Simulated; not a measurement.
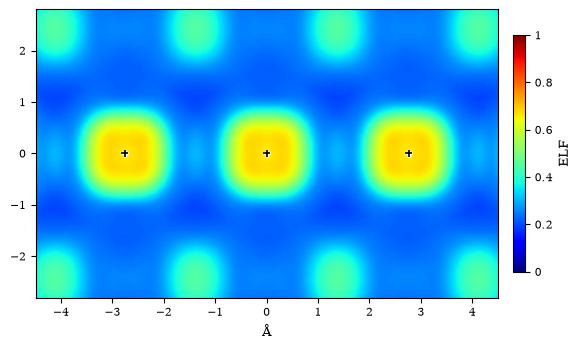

The electron localisation function on a plane through atoms (crosses mark nuclei in the plane).

Computed with an electronic-structure code, DFT PBEsol, scalar-relativistic, plane waves, PAW.

Candidates:
A. Pt, a = 2.76 Å, b = 2.76 Å, c = 4.91 Å, α = 90.00°, β = 90.00°, γ = 120.00°. Space group P6₃/mmc; a structure from a database of computed crystals, not necessarily the ambient phase; changed on purpose from its base cell (strain +0.000 along x and y, +0.025 along z, atoms carried along); computed pressure about −15 GPa in this cell.
B. AlCu$_{3}$, a = 5.77 Å, b = 5.77 Å, c = 5.77 Å, α = 90.00°, β = 90.00°, γ = 90.00°. Space group Fm-3m; a cell that goes back to a database of computed crystals (as listed there, or changed since), not necessarily the ambient phase; computed without spin polarisation.
C. W$_{3}$N$_{4}$, a = 4.18 Å, b = 4.18 Å, c = 4.18 Å, α = 90.00°, β = 90.00°, γ = 90.00°. Space group P4mm; changed on purpose from its base cell (all W atoms moved +0.062 Å, as atom 1 along Cartesian [0 1 0]); not relaxed (largest force 0.5 eV/Å).

Which candidate gave the map?

Candidate A: Pt on the (100) plane of the conventional cell, which holds Pt. Pt–Pt (2.76 Å): the ELF is about 0.30 at the midpoint (no localised pair shows between them).

Wall times: PBEsol single point (2 runs, 2 to 7 atoms), 16 to 18 s each on 1 to 2 threads; PBEsol cell relaxation (4 atoms), 35 s on one thread. They ran on various AMD EPYC and Intel Xeon processors. This isn't a like-for-like benchmark. The hosts were shared, so the times are rough. The program was a development build.
